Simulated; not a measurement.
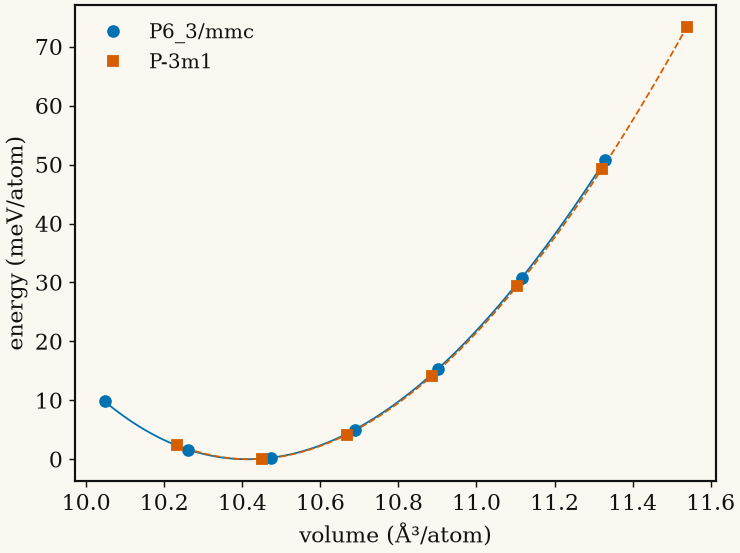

The picture above shows the energy against volume, with one curve for each structure, for Co. Each energy curve has its own zero, so the curves don't rank the structures.

Calculation: plane-wave DFT, collinear spins; energies at scaled volumes of the given cell, shape and fractions fixed, counted from the fit's minimum, third-order Birch-Murnaghan fit. Level: PBEsol, collinear spin.

occupations Fermi–Dirac; smearing width 0.05 eV; potentials built-in PAW; wave cutoff 420 eV; density cutoff 1680 eV.

Settings that differ: P6_3/mmc: k mesh 12×12×4; P-3m1: k mesh 12×12×7.

Give the values behind the plot as a table.

P6_3/mmc:
```
volume (Å³/atom)  energy (meV/atom)
           10.05               9.82
           10.26               1.64
           10.47               0.27
           10.69               5.02
           10.90              15.39
           11.12              30.82
           11.33              50.76
```

P-3m1:
```
volume (Å³/atom)  energy (meV/atom)
           10.23               2.47
           10.45               0.08
           10.67               4.18
           10.89              14.14
           11.10              29.35
           11.32              49.24
           11.54              73.37
```

Caveats: the atomic fractions, and in a volume scan the shape, are frozen while scaling, which makes layered, chain and framework solids too stiff.

Timing: of two timed runs behind this (PBEsol equation of state; inputs of 2 to 4 atoms), the shorter took 1.9 min of wall time and the longer 2 min, on 1 to 2 threads of Intel Xeon at 2.3 GHz or Intel Xeon at 2.5 GHz (Skylake/Cascade Lake). The hosts were shared, and the program was a development build.
